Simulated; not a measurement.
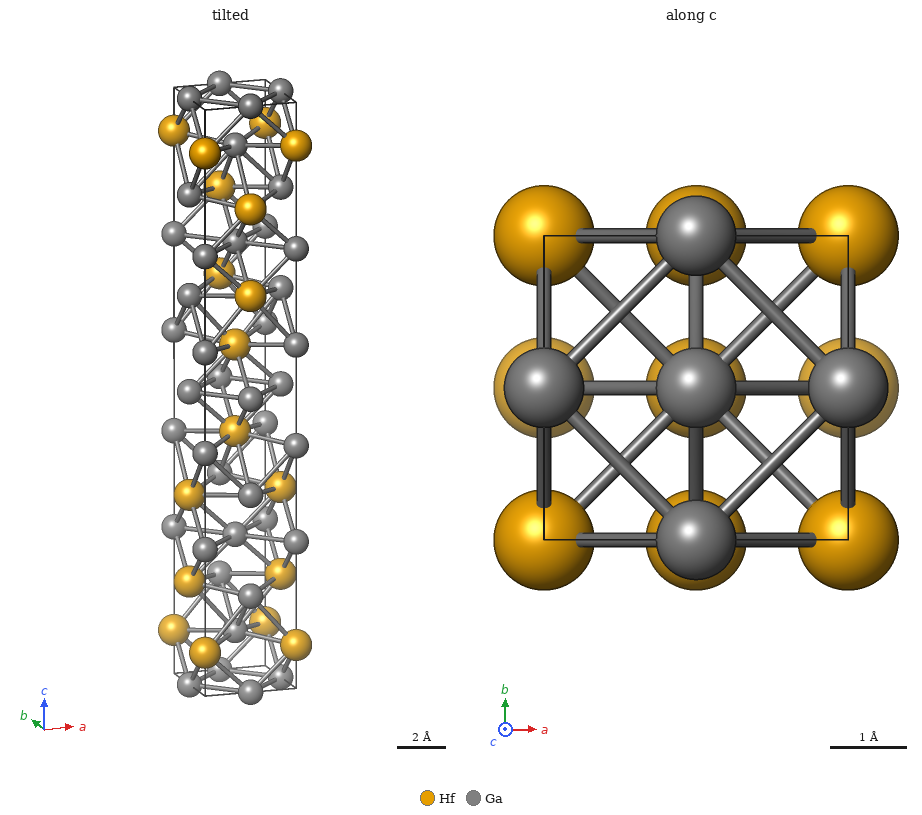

A ball-and-stick rendering, viewed slightly off an axis and along the c axis. Atoms at the boundary of the conventional unit cell (the box) are drawn once for each face, edge or corner they touch.

Cell: a = 4.05 Å, b = 4.05 Å, c = 25.45 Å, α = 90.00°, β = 90.00°, γ = 90.00°.

Connected in the drawing: Ga–Ga up to 2.98 Å, Ga–Hf up to 3.16 Å (cut-off distances).

> Find the formula by counting the atoms in the cell.

HfGa2. The cell holds 8 Hf, 16 Ga, counting shared atoms by their share.

> Lattice type?

Body-centred tetragonal.

Provenance: a structure as deposited in the Crystallography Open Database. Earlier steps of the study may have refined or changed the cell and positions. It went into a calculation with the program.

At this level of theory the cell isn't at rest (force components up to 0.6 eV/Å), so its distances can differ from those at equilibrium, the more so the softer the solid.

Time and hardware: the PBE single point behind this (12 atoms in its input) took 6.8 s on 4 threads of Intel Xeon 6975P-C (Granite Rapids), with a peak memory of 1.3 GiB. The host was shared, so the time is rough. The program was a development build.
